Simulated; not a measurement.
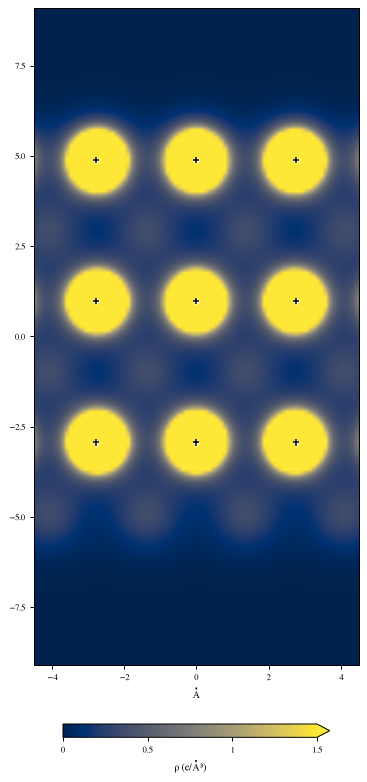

The valence charge density (pseudo) on a plane through atoms (crosses mark nuclei in the plane).

The calculation used Kohn-Sham DFT of a periodic cell, PBE, built-in PAW.

Candidates:
A. NiCl2, a = 3.52 Å, b = 3.52 Å, c = 17.22 Å, α = 90.00°, β = 90.00°, γ = 120.00°. Space group R-3m; not relaxed (largest force 1.1 eV/Å); computed pressure about −4 GPa in this cell; spin-polarised.
B. Ge, a = 4.09 Å, b = 4.09 Å, c = 3.33 Å, α = 90.00°, β = 90.00°, γ = 120.00°. Space group P-3m1; a generated structure, not necessarily the stable one.
C. Pt (slab), a = 2.77 Å, b = 2.77 Å, c = 24.79 Å, α = 90.00°, β = 90.00°, γ = 90.00°. 

**Which candidate gave the map?**

Candidate C: Pt on the (100) plane of the calculation cell, a cut from vacuum to vacuum, which holds Pt. Pt–Pt (2.77 Å): ρ at the midpoint is about 0.37 e/Å³.

Time and hardware: 3 timed runs behind this (PBE single point; inputs of 2 to 6 atoms) needed 2.2 to 13 s of wall time each, on 1 to 4 threads of Arm Neoverse V1 or Intel Xeon at 2.3 GHz. The hosts were shared, and the program was a development build.
